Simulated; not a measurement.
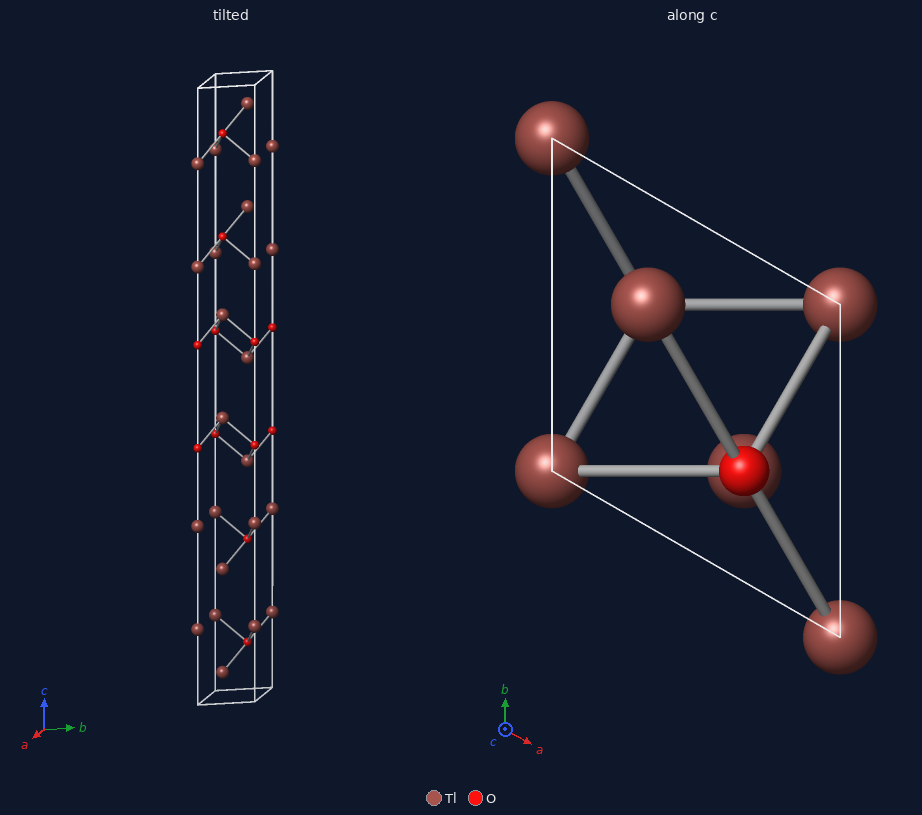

View slightly off an axis and along the c axis, drawn as a ball-and-stick model. The frame is the drawn cell (a repeat of the simulation cell); atoms at its boundary are shown with their periodic copies.

Tl$_{2}$O, a = 3.503 Å, b = 3.503 Å, c = 38.304 Å, α = 89.98°, β = 90.02°, γ = 119.99°. Within 0.01 Å the space group is R-3m (No. 166), rhombohedral (trigonal R). It goes back to a structure listed in the Materials Project. Earlier steps of the study, as a rule a relaxation of our own, may have changed the cell and positions, so they can lie some per cent off the listed ones. The program was used for an electronic-structure calculation on it.

This one geometry was computed with an electronic-structure code (DFT, plane waves, PAW) at six levels of theory: PBE, PBE with spin-orbit coupling, r2SCAN0, PBE0, r2SCAN and LDA.

Which level gives the highest pressure at this volume, and what does that say about its equilibrium volume?

Answer. Highest: PBE (3.5 GPa) and PBE with spin-orbit coupling (3.1 GPa), which points to the largest equilibrium volume. Lowest, with the smallest volume: LDA (-2.6 GPa). Levels within 0.5 GPa of each other can't be told apart.

How does the band gap change with the level of theory?

Answer. PBE with spin-orbit coupling: a gap of 0.43 eV, indirect; LDA: a gap of 0.48 eV, indirect; PBE: a gap of 0.52 eV, indirect; r2SCAN: a gap of 0.82 eV, indirect; PBE0: a gap of 1.54 eV, indirect; r2SCAN0: a gap of 1.83 eV, indirect.

Collect the results in a table.

Answer.
| level | cutoff (eV) | k-mesh of the run's cell | gap (eV) | pressure (GPa) |
| --- | --- | --- | --- | --- |
| PBE | 420 | 8×8×2 | 0.52 | 3.5 |
| PBE with spin-orbit coupling | 420 | 8×8×2 | 0.43 | 3.1 |
| r2SCAN0 | 500 | 6×6×2 | 1.83 | 0.5 |
| PBE0 | 420 | 6×6×2 | 1.54 | 1.5 |
| r2SCAN | 500 | 8×8×2 | 0.82 | 1.3 |
| LDA | 420 | 8×8×2 | 0.48 | -2.6 |

Gaps are taken on the k-mesh, the band path or extra points of each run.

Run times: 6 timed runs behind this (inputs of 6 atoms) needed 1.9 s to 1.9 min of wall time each (median 8.9 s), on 4 threads of Intel Xeon 6975P-C (Granite Rapids). Among them: LDA single point, 1.9 s; PBE band structure, 3 s; r2SCAN single point, 4.2 s; PBE0 single point, 78 s; r2SCAN0 single point, 1.9 min. Launch command: `dft run input.yaml --threads 4 --pin off --max-ram 5529MiB --backend cpu --events-out ev --progress --plain --runs-dir out`. This isn't a like-for-like benchmark. The hosts were shared, and the program was a development build.
